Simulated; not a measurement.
Au: several calculations on one system

**1. Relaxation**

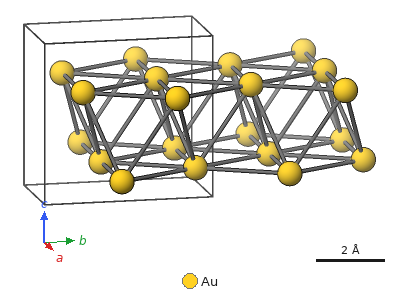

Solid Au (set up in Cmcm), before the relaxation. The picture is a ball-and-stick view of the conventional cell (2 times the calculation's cell), repeated 2 × 2 × 1 with one cell outlined, seen slightly off an axis. Lengths and directions refer to the drawn axes.

Method: DFT PBEsol, scalar-relativistic, plane waves, PAW.

Input
```yaml
crystal:
  lattice:
    - [1.411309965, -2.555933025, 0.0]
    - [1.411309965, 2.555933025, 0.0]
    - [0.0, 0.0, 4.89316961]
  atoms:
    - { symbol: Au, position: [0.66532797, 0.33467203, 0.25] }
    - { symbol: Au, position: [0.33467203, 0.66532797, 0.75] }
basis:
  ecutwfc: 420
kpoints:
  mp_grid: { grid: [16, 16, 10] }
hamiltonian:
  xc: pbesol
scf:
  occupations: { method: gaussian, width: 0.1 }
output:
  forces: true
  stress: true
  eigenvalues: true
relax:
  adjacent_minimum: "off"
  f_tol: 0.005
  max_steps: 80
  cell: { stress_tol: 0.05 }
```

Run as
```bash
dft run input.yaml --threads 1 --pin off --max-ram 3072MiB --backend cpu --events-out ev --progress --plain --runs-dir out
```

Q: Predict the outcome.

A: The largest moves relative to the cell, 0.007 Å, are those of Au1 and Au2. Au2 goes along −b. The drawn cell changes as follows: a 2.823 → 2.820 Å (−0.1 %), b 5.112 → 5.034 Å (−1.5 %), c 4.893 → 4.801 Å (−1.9 %); the volume changes by −3.5 %. Among the contacts that change: Au1–Au2 2.974 → 2.913 Å, Au1–Au2 (another image) 2.954 → 2.916 Å, Au1–Au1 2.920 → 2.885 Å. The space group stays Cmcm (No. 63). The energy falls by 11.5 meV per atom in 3 accepted moves (5 points after the start). Largest force component: 0.0081 eV/Å at the start, 0.0016 eV/Å at the end. Pressure: −5.26 GPa at the start and 0.02 GPa at the end. The line search rejected the trial step at point 1 of the run, counted from 0. At 1 point the geometry stayed and the basis and grid were re-selected for the new cell (energy shift of 0.2 meV per atom at most each time).

History of the run:

```
step  E − E(0), meV/atom  largest force component, eV/Å  pressure, GPa  volume, Å³/atom                      note
   0                0.00                         0.0081          -5.26           17.651                          
   1               49.85                         0.0010          16.85           15.754                  rejected
   2              -11.03                         0.0103          -0.98           17.148                          
   3              -11.67                         0.0028          -0.02           17.042                          
   4              -11.68                         0.0017           0.01           17.038                          
   5              -11.50                         0.0016           0.02           17.038  same geometry, new basis
```

The end point in the same view:

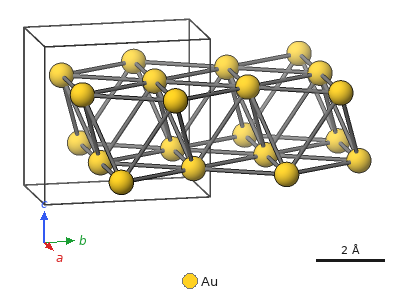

**2. Relaxation**

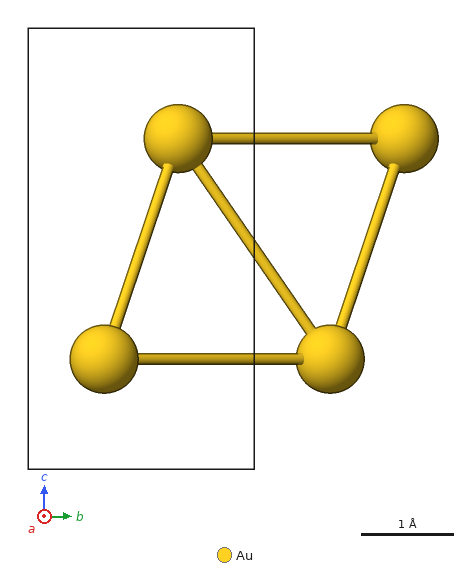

This is the input geometry for a relaxation of solid Au (set up in Cmcm). The picture is a ball-and-stick view of the cell of the calculation, repeated 1 × 2 × 1 with one cell outlined, seen along the a axis.

Case: cell and atoms relaxed tightly for response.

Computed with an electronic-structure code, DFT PBEsol, scalar-relativistic, plane waves, PAW.

Input file:
```yaml
crystal:
  lattice:
    - [1.410015032, -2.517003099, 0.0]
    - [1.410015032, 2.517003099, 0.0]
    - [0.0, 0.0, 4.8006775515]
  atoms:
    - { symbol: Au, position: [0.6638639426, 0.3361360574, 0.25] }
    - { symbol: Au, position: [0.3361360574, 0.6638639426, 0.75] }
basis:
  ecutwfc: 420
kpoints:
  mp_grid: { grid: [16, 16, 10] }
hamiltonian:
  xc: pbesol
scf:
  occupations: { method: fermi_dirac, width: 0.15 }
output:
  forces: true
  stress: true
  eigenvalues: true
relax:
  adjacent_minimum: "off"
  f_tol: 0.001
  max_steps: 60
  cell: { stress_tol: 0.01 }
```

Launched with:
```bash
dft run input.yaml --threads 1 --pin off --max-ram 3072MiB --backend cpu --events-out ev --progress --plain --runs-dir out
```

Q: Predict the outcome.

A: After 4 accepted moves (6 points after the start) the energy has fallen by 1.0 meV per atom. The largest force component goes from 0.0054 to under 0.0001 eV/Å. The pressure goes from 0.08 to 0.00 GPa. The line search rejected the trial step at point 3 of the run, counted from 0. At 1 point the geometry stayed and the basis and grid were re-selected for the new cell (energy shift of less than 0.05 meV per atom at most each time). The largest moves relative to the cell, 0.014 Å, are those of Au1 and Au2. Au1 goes along [1 −1 0]. The drawn cell changes at constant volume: a = b 2.885 → 2.864 Å (−0.7 %), c 4.801 → 4.798 Å (0.0 %), γ 121.5° → 120.0°. Some distances before and after: Au1–Au1 2.820 → 2.864 Å, Au1–Au1 (another image) 2.885 → 2.864 Å. The space group (tolerance 0.01 Å) goes from Cmcm (No. 63) to P6_3/mmc (No. 194).

The end point in the same view:

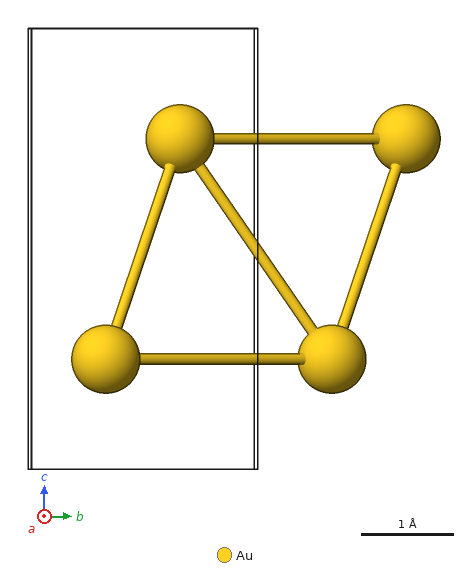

**3. A change**

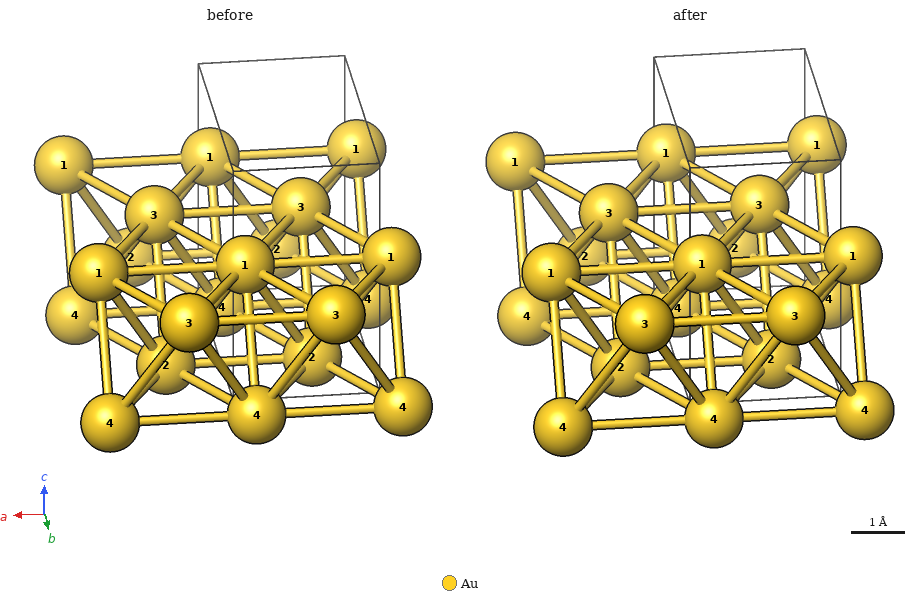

Left: crystalline Au (set up in Cmcm). Right: the same structure after one change, at the same scale. The picture is a ball-and-stick view of the cell of the calculation, repeated 2 × 2 × 1 with one cell outlined, seen from a free direction.

Level of theory: DFT PBEsol, scalar-relativistic, plane waves, PAW. Set-up: plane-wave cutoff 420 eV; k-point mesh 18 × 10 × 12; occupations gaussian; smearing width 0.1 eV; no spin polarisation.

**What distinguishes the right structure from the left one?**

Equal strain along all axes, +3.0 %, is applied. The cell is then held and the atoms relaxed.

**And its effect?**

Cell: a 2.820 → 2.905 Å (+3.0 %), b 5.034 → 5.185 Å (+3.0 %), c 4.801 → 4.945 Å (+3.0 %). Volume +9.3 %. No atom moves by more than 0.005 Å relative to the cell. Among the bonded contacts that change: Au–Au 2.915 → 3.000 to 3.003 Å, Au–Au 2.885 → 2.972 Å, Au–Au 2.820 → 2.905 Å. The space group stays Cmcm (No. 63). The energy rises by 64.7 meV per atom. The pressure goes from 0.0 to −11.8 GPa. The principal stresses (compression positive) are −11.3 GPa along c, −11.9 GPa along a, −12.3 GPa along b.

Wall times, where recorded: PBEsol single point (4 atoms), 61 s on one thread of Arm Neoverse V2; PBEsol cell relaxation (2 runs, 2 atoms), 60 to 72 s each on one thread of AMD EPYC 7R13 (Zen 3); PBEsol relaxation (4 atoms), 89 s on one thread of Arm Neoverse V2. The times give a sense of scale, and aren't a controlled comparison. The hosts were shared with other jobs. The program was a development build.
